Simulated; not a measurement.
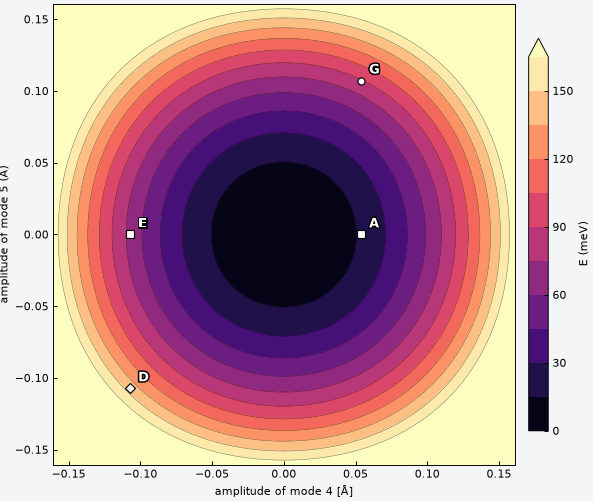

ZrS (Fm-3m, No. 225; 2 atoms in the cell). The energy is mapped over two normal modes frozen in (zone-centre modes of the 2-atom cell of this scan). The first coordinate is: amplitude of mode 4 (269 cm⁻¹), largest displacement; the second: amplitude of mode 5 (269 cm⁻¹), largest displacement. Nothing is relaxed (the cell and all other modes fixed). Grid: 7 × 7 points; 10 points were computed and 39 follow by symmetry. Points are written as (first, second). All energies are given in meV per cell relative to the lowest grid point. The calculation used DFT LDA, scalar-relativistic, plane waves, PAW. Settings: cutoff 420 eV, k-mesh 16×16×16, gaussian smearing 0.15 eV, no spin polarisation.

Drawn: filled contours, one colour for all values above the top of the scale, lettered points. Between grid points the surface is interpolated.

Q: Is D the lowest point of the computed grid?

A: No. D lies 144 meV above the lowest grid point, which is at (0.000 Å, 0.000 Å).

Q: What kind of point is each of D, E, G: minimum, saddle, maximum or slope?

A: D: on a slope; E: on a slope; G: on a slope. (In these two coordinates alone; a stationary point may lie a little off the grid point.)

PAW datasets: the set soft_1.

Run time: the run behind this (2 atoms in its input) needed 9.7 min on one thread of Arm Neoverse N1. The command was `dft run input.yaml --threads 1 --pin off --max-ram 2048MiB --backend cpu --events-out ev --progress --plain --runs-dir out`. The host was shared, so the time is rough. The program was a development build.
